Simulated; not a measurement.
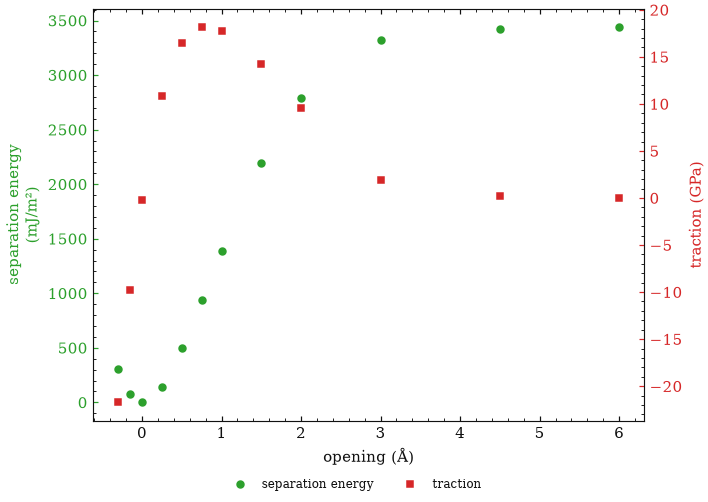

Method: rigid opening of a crystal across a plane by lengthening cell vector c along the normal, one cut a cell, unrelaxed, by plane-wave density functional theory with PAW datasets, free energies less that of the undisturbed cell; scalar-relativistic. Level: r2SCAN, no spin polarisation.

wave cutoff 500 eV; k mesh 14×14×3; occupations Gaussian; smearing width 0.15 eV; k shift (0, 0, 0) (mesh steps); start relaxed; height of the cut 0 (fraction of cell vector c).

Starting cell:
```xyz
10
Lattice="-3.0640 0.0000 0.0000 -1.5320 -2.6535 0.0000 0.0000 0.0000 15.1185" Properties=species:S:1:pos:R:3 pbc="T T T"
Ti   -1.5320   -0.8845    8.9834
Ti   -3.0640   -1.7690    1.4241
Ti   -3.0640   -1.7690   13.6944
Ti   -1.5320   -0.8845    6.1352
Ti    0.0000    0.0000   11.3389
Ti    0.0000    0.0000    3.7796
C    -3.0640   -1.7690   10.0412
C    -1.5320   -0.8845    2.4819
C    -3.0640   -1.7690    5.0774
C    -1.5320   -0.8845   12.6366
```

**Figure.** Separation energy and traction against opening for Ti₃C₂, space group P6_3/mmc (No. 194).

The energy levels off at about 3440 mJ/m², the work of separating the two rigid halves, or 1720 mJ/m² for each new face on average. The energy rises on both sides of the starting structure, which is therefore the lowest of these points. The separation energy is 305.8 mJ/m² at opening −0.30 Å and 3437.0 mJ/m² at 6.00 Å; the lowest computed point is at opening 0.00 Å (0.0 mJ/m²). The traction goes from −21.72 GPa at opening −0.30 Å to 0.02 GPa at 6.00 Å, not monotonically, with a high of 18.13 GPa at 0.75 Å. The greatest sampled traction is 18.1 GPa.

Time and hardware: 12 of the runs behind this (r2SCAN single point; inputs of 10 atoms) needed 32 to 93 s of wall time each (median 62 s), on 2 threads of Intel Xeon at 2.5 GHz (Skylake/Cascade Lake). Launch command: `dft run input.yaml --threads 2 --pin off --max-ram 5120MiB --backend cpu --events-out ev --progress --plain --runs-dir out`. The hosts were shared, and the program was a development build.
